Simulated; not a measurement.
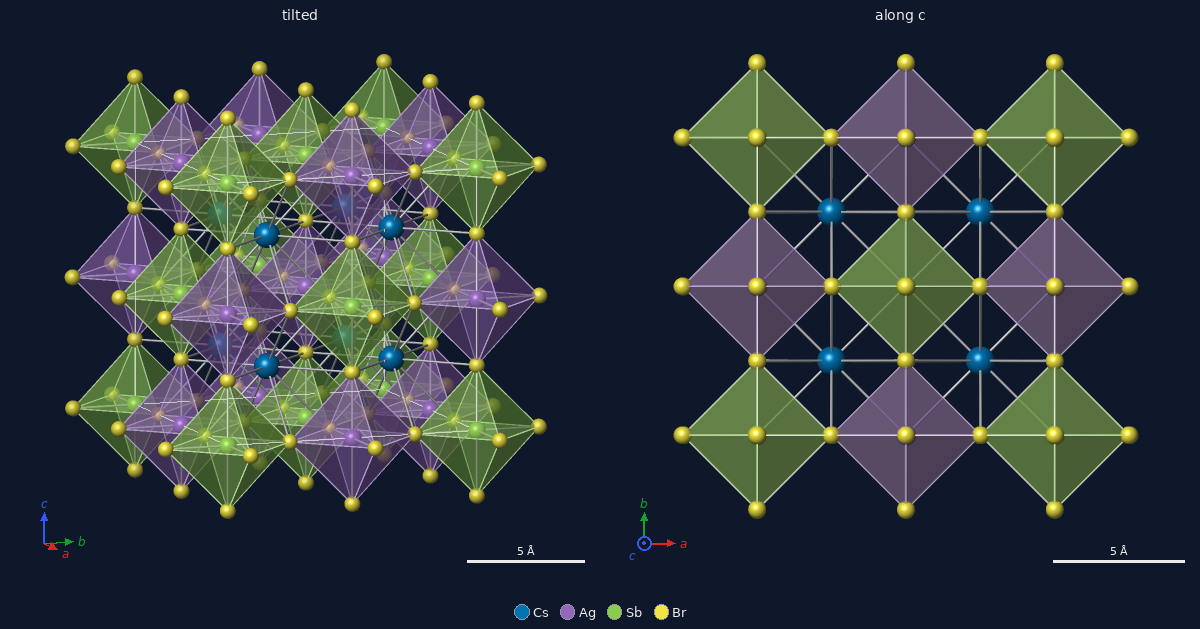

An orthographic polyhedral view of the structure, slightly off an axis and along the c axis. One conventional unit cell is framed, with atoms on its boundary repeated. A few atoms beyond the faces are included. Cell: a = 11.38 Å, b = 11.38 Å, c = 11.38 Å, α = 90.00°, β = 90.00°, γ = 90.00°.

Provenance: a structure listed in the Materials Project. Earlier steps of the study may have refined or changed the cell and positions. It was the input of a calculation with the program.

Describe the arrangement of the atoms.

This is Cs2AgSbBr6. The atoms follow space group Fm-3m (No. 225); the Bravais lattice is face-centred cubic. The prototype is double perovskite (elpasolite, K₂NaAlF₆ type). With Z = 4, the cell contains 8 Cs, 4 Ag, 4 Sb, 24 Br. The polyhedra are AgBr6 octahedra and SbBr6 octahedra; they share corners. Around each Cs lie twelve Br in a cuboctahedral arrangement at about 4.0 Å. Ag bonds to six Br in an octahedral arrangement at about 2.9 Å. The Sb atoms are each bonded to six Br in an octahedral arrangement at about 2.8 Å. Br bonds to four Cs, one Ag and one Sb in a distorted octahedral arrangement (about 4.0 Å to Cs, 2.9 Å to Ag, 2.8 Å to Sb).

Method: DFT LDA, scalar-relativistic, plane waves, PAW; E_cut = 420 eV, k-points about 0.24 Å⁻¹ apart, Gaussian smearing of 0.02 eV, no spin polarisation.

What is the electronic character?

A semiconductor at this level, with a gap of 0.76 eV, indirect.

What does a Bader analysis give?

Cs +0.86 e; Ag +0.45 e; Sb +1.25 e; Br -0.57 e.

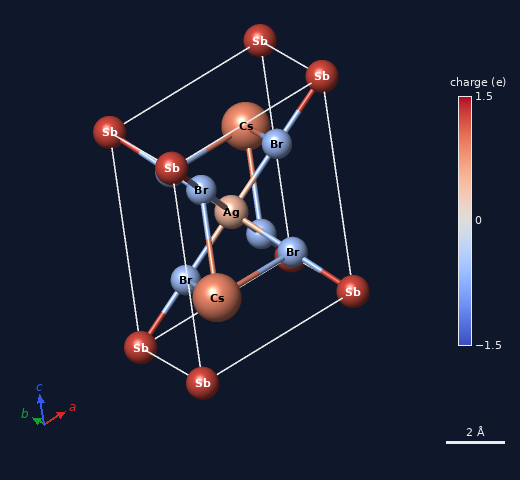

The atoms coloured by those charges. The run's cell of 10 atoms is drawn, so axes and origin can differ from the first picture.

Is the structure relaxed at this level of theory?

No. The largest force is 0.05 eV/Å, on Br. The pressure is -3.0 GPa, so the cell would contract.

Time and hardware: the LDA single point behind this (10 atoms in its input) took 2.6 min of wall time on 2 threads of Intel Xeon at 2.5 GHz (Skylake/Cascade Lake), with a peak memory of 1.4 GiB. Command: `dft run input.yaml --threads 2 --pin off --max-ram 5120MiB --backend cpu --events-out ev --progress --plain --runs-dir out`. The host was shared, so the time is rough. The program was a development build.
